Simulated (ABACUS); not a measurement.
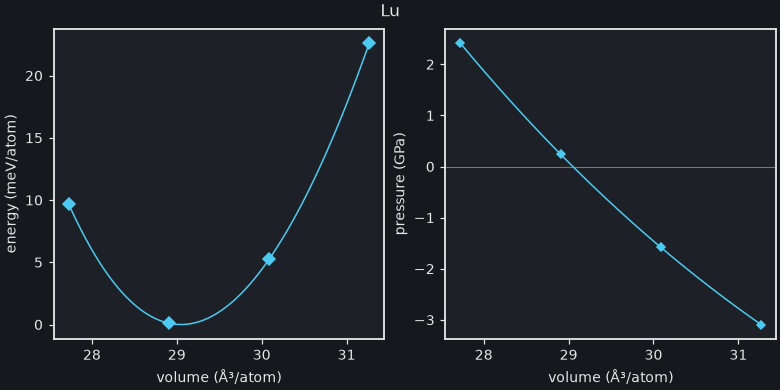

The figure shows the energy and pressure against volume for Lu, space group P6_3/mmc (No. 194).

Cell as given: a = 3.503 Å, b = 3.503 Å, c = 5.551 Å, α = 90.00°, β = 90.00°, γ = 120.00°; 2 atoms.

Computed with ABACUS 3.10.1: DFT in plane waves or numerical atomic orbitals with pseudopotentials, no spin polarisation; energies at scaled volumes of the given cell, shape and fractions fixed, counted from the fit's minimum, third-order Birch-Murnaghan fit. Level: PBE.

```
         setting                                value
          k mesh                                6×6×4
     occupations                          Fermi–Dirac
  smearing width                              0.05 eV
      potentials  PseudoDojo NC SR 0.4.1 PBE standard
     wave cutoff                              1361 eV
  density cutoff                              5442 eV
program settings                             basis pw
```

Give the fitted equation-of-state parameters.

A third-order Birch–Murnaghan fit gives V0 = 29.05 Å³/atom, B0 = 47.9 GPa and B′ = 3.6.

What does the pressure do across the range?

It falls from 2.41 GPa at volume 27.73 Å³/atom to −3.09 GPa at 31.27 Å³/atom, and changes sign near 29.1 Å³/atom.

Keep in mind: coarse k mesh; the atomic fractions, and in a volume scan the shape, are frozen while scaling, which makes layered, chain and framework solids too stiff.

Cost: 5 timed runs behind this (PBE equation of state; inputs of 2 atoms) took 25 s to 1.9 min of wall time each (median 29 s), on 4 MPI ranks of Intel Xeon Platinum 8259CL (Skylake/Cascade Lake). Launch command: `OMP_NUM_THREADS=1 mpirun -np 4 abacus > log`. The hosts were shared with other jobs.
